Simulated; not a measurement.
```yaml
crystal:
  lattice:
    - [-6.31151, 3.64395, 0.00000]
    - [-2.10384, -3.64395, 0.00000]
    - [2.80511, -1.61953, 13.80484]
  atoms:
    - { symbol: In, position: [0.23613, 0.50000, 0.90630] }
    - { symbol: In, position: [0.73613, 0.00000, 0.90630] }
    - { symbol: In, position: [0.01391, 0.50000, 0.40630] }
    - { symbol: In, position: [0.51391, 0.00000, 0.40630] }
    - { symbol: In, position: [0.45836, 0.50000, 0.65630] }
    - { symbol: In, position: [0.95836, 0.00000, 0.65630] }
    - { symbol: In, position: [0.23613, 0.50000, 0.15630] }
    - { symbol: In, position: [0.73613, 0.00000, 0.15630] }
    - { symbol: P, position: [0.37498, 0.00000, 0.09370] }
    - { symbol: P, position: [0.87498, 0.50000, 0.09370] }
    - { symbol: P, position: [0.09720, 0.50000, 0.59370] }
    - { symbol: P, position: [0.59720, 0.00000, 0.59370] }
    - { symbol: P, position: [0.04164, 0.00000, 0.84370] }
    - { symbol: P, position: [0.54164, 0.50000, 0.84370] }
    - { symbol: P, position: [0.31942, 0.50000, 0.34370] }
    - { symbol: P, position: [0.81942, 0.00000, 0.34370] }
```

Space group Cm; a point of a scan over the structure, not its minimum; a structure from a database of computed crystals, not necessarily the ambient phase; not relaxed (largest force 0.7 eV/Å); PAW files of the earlier set (soft_1).

Level of theory: DFT PBE, scalar-relativistic, plane waves, PAW.

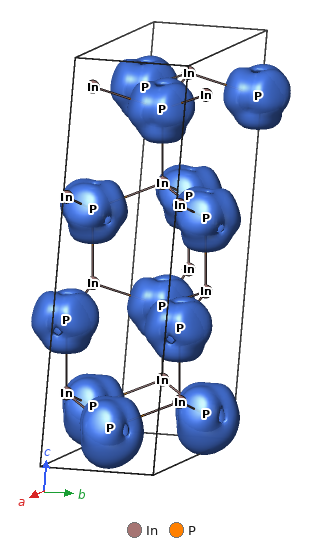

InP. Isosurface of the ELF at 0.75 (blue), seen slightly off an axis. Core shells and regions of very low density are left out. Sticks mark near contacts.

In a PAW calculation such maps are meaningful between the atoms, not at the nuclei.

Q: Identify the bonds, lone pairs and shells in this picture.

A: At this value the surface marks out eight regions wrapped around P (the valence shell of each), counted in one cell of 16 atoms. Any copies at cell faces, edges or corners count once. Along the contacts the grid gives the following. In–P (2.58 Å): the ELF peaks at about 0.90 in the valence shell of P, 0.9 Å from its nucleus, and is about 0.55 at the midpoint.

Run time: the PBE single point behind this (8 atoms in its input) took 80 s (wall time) on 2 threads of Arm Neoverse V1, with a peak memory of 0.93 GiB. Command: `dft run input.yaml --threads 2 --pin off --max-ram 4096MiB --backend cpu --events-out ev --progress --plain --runs-dir out`. The host was shared, and the program was a development build.
